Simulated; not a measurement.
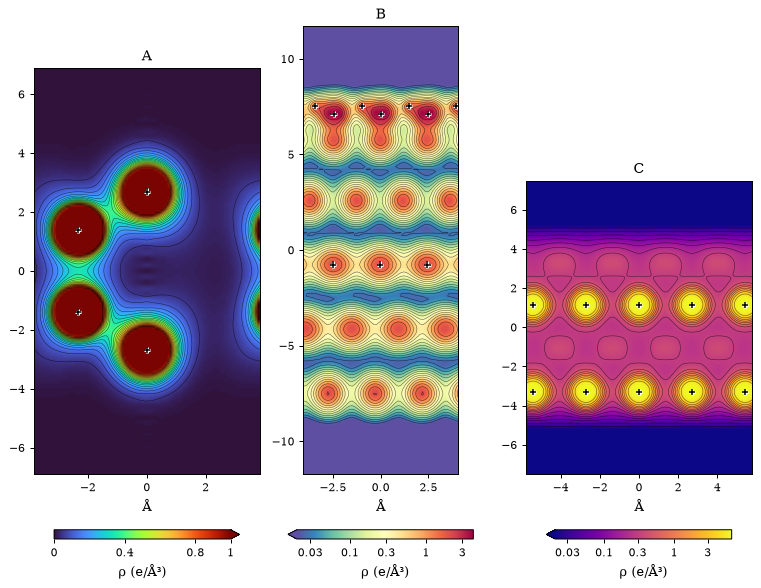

The valence charge density (pseudo) of 3 systems, each on a plane through atoms (crosses mark nuclei in the plane).

These are results of an electronic-structure code, DFT PBE+D3(BJ), scalar-relativistic, plane waves, PAW, not measurements.

System 1: InSe (slab), the (110) plane of the calculation cell, a cut from vacuum to vacuum. 

```
CELL_PARAMETERS angstrom
4.02663 0.00000 0.00000
-2.01332 3.48717 0.00000
0.00000 0.00000 36.72257
ATOMIC_POSITIONS crystal
Se 0.33333 0.66667 0.42667
In 0.00000 0.00000 0.46195
In 0.00000 0.00000 0.53805
Se 0.33333 0.66667 0.57333
```

System 2: Mo (slab), the (100) plane of the calculation cell, a cut from vacuum to vacuum. Relaxed with some atoms held in place (force components of up to 0.5 eV/Å remain on those); computed without spin polarisation.

```
Mo
1.0
     5.42169    0.00000    0.00000
    -1.80723    5.11162    0.00000
     0.00000    0.00000   23.64019
Mo
16
Direct
  0.25000 0.25000 0.35956
  0.25000 0.75000 0.35956
  0.75000 0.25000 0.35956
  0.75000 0.75000 0.35956
  0.50000 0.50000 0.45319
  0.50000 0.00000 0.45319
  0.00000 0.50000 0.45319
  0.00000 0.00000 0.45319
  0.75000 0.75000 0.54726
  0.75000 0.25000 0.54726
  0.25000 0.75000 0.54726
  0.25000 0.25000 0.54726
  0.00000 0.00000 0.63791
  0.00000 0.50000 0.63791
  0.50000 0.00000 0.63791
  0.50000 0.50000 0.63791
```

System 3: HC10N (slab), the (11̄0) plane of the calculation cell, a cut from vacuum to vacuum. 

```xyz
12
Lattice="2.4650 0.0000 0.0000 -1.2325 2.1347 0.0000 0.0000 0.0000 33.4769" Properties=species:S:1:pos:R:3 pbc="T T T"
C     0.0000    0.0000    8.5001
C     1.2325    0.7116    8.5001
C     0.0000    0.0000   11.8692
C     0.0000    1.4232   11.8692
C     0.3645    0.1019   15.2454
C     1.5972    0.8132   15.2447
C     0.4669    0.0155   18.5981
C     0.4665    1.4390   18.5987
C    -0.0891    0.3670   21.8500
C     1.1570    1.0708   21.8507
N     1.7744    0.7332   23.1365
H     0.0503    2.0173   23.5212
```

Q: Match each panel to its system.

A: Panel A is system 1, InSe: the plane holds Se and In. In–Se (2.66 Å): ρ at the midpoint is about 0.39 e/Å³. Panel B is system 3, HC10N: the plane holds C, N and H. N–H (1.06 Å): ρ at the midpoint is about 2.9 e/Å³. Panel C is system 2, Mo: the plane holds Mo. Mo–Mo (2.71 Å): the density is about 0.39 e/Å³ at the midpoint.

Wall-clock times: PBE+D3(BJ) cell relaxation (4 atoms), 93 s on 2 threads; PBE+D3(BJ) relaxation (2 runs, 12 to 16 atoms), 5.4 min each on 2 to 4 threads. They ran on AMD EPYC 7R43 (Zen 3) or Intel Xeon Platinum 8259CL (Skylake/Cascade Lake). Launch command of the longest: `dft run input.yaml --threads 4 --pin off --max-ram 10240MiB --backend cpu --events-out ev --progress --plain --runs-dir out`. This isn't a like-for-like benchmark. The hosts were shared with other jobs. The program was a development build.
